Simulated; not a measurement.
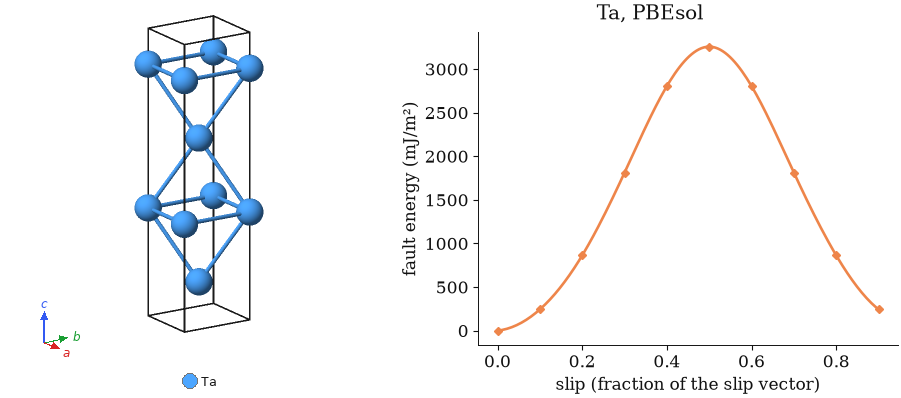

The plot gives the computed fault energy against slip for Ta, space group Im-3m (No. 229). The cell is drawn beside the plot.

Structure:
```yaml
crystal:
  lattice:
    - [-1.64026, 1.64026, -1.64026]
    - [-1.64026, -1.64026, 1.64026]
    - [0.00000, 6.56104, 6.56104]
  atoms:
    - { symbol: Ta, position: [0.00000, 0.00000, 0.87500] }
    - { symbol: Ta, position: [0.50000, 0.50000, 0.12500] }
    - { symbol: Ta, position: [0.00000, 0.00000, 0.37500] }
    - { symbol: Ta, position: [0.50000, 0.50000, 0.62500] }
```

Computed with an electronic-structure code: rigid slide of a crystal across a plane by tilting cell vector c, one fault a cell, unrelaxed, by plane-wave density functional theory with PAW datasets, free energies less that of the undisturbed cell; scalar-relativistic. Level: PBEsol, no spin polarisation.

wave cutoff 420 eV; k mesh 22×22×7; occupations Gaussian; smearing width 0.15 eV; k shift (0, 0, 0) (mesh steps); start relaxed; height of the cut 0 (fraction of cell vector c); slip vector (1, 1) (multiples of cell vectors a and b).

The points at slip 0.6, 0.7, 0.8 and 0.9 follow from computed ones by symmetry.

From this curve and the settings, what does the calculation give for the shear traction at the same points?

The shear traction goes from 0.00 GPa at slip 0.0 to −13.84 GPa at 0.9, not monotonically, with a high of 31.99 GPa at 0.3 and a low of −31.99 GPa at 0.7.

| slip (fraction of the slip vector) | shear traction (GPa) |
| --- | --- |
| 0.0 | 0.00 |
| 0.1 | 13.84 |
| 0.2 | 24.35 |
| 0.3 | 31.99 |
| 0.4 | 25.25 |
| 0.5 | −0.01 |
| 0.6 | −25.25 |
| 0.7 | −31.99 |
| 0.8 | −24.35 |
| 0.9 | −13.84 |

Keep in mind: atoms far too close at some points of the scan.

Time and hardware: 6 of the runs behind this (PBEsol single point; inputs of 4 atoms) took 29 to 38 s of wall time each (median 35 s), on 2 threads of Arm Neoverse V2. Launch command: `dft run input.yaml --threads 2 --pin off --max-ram 5120MiB --backend cpu --events-out ev --progress --plain --runs-dir out`. The hosts were shared with other jobs. The program was a development build.
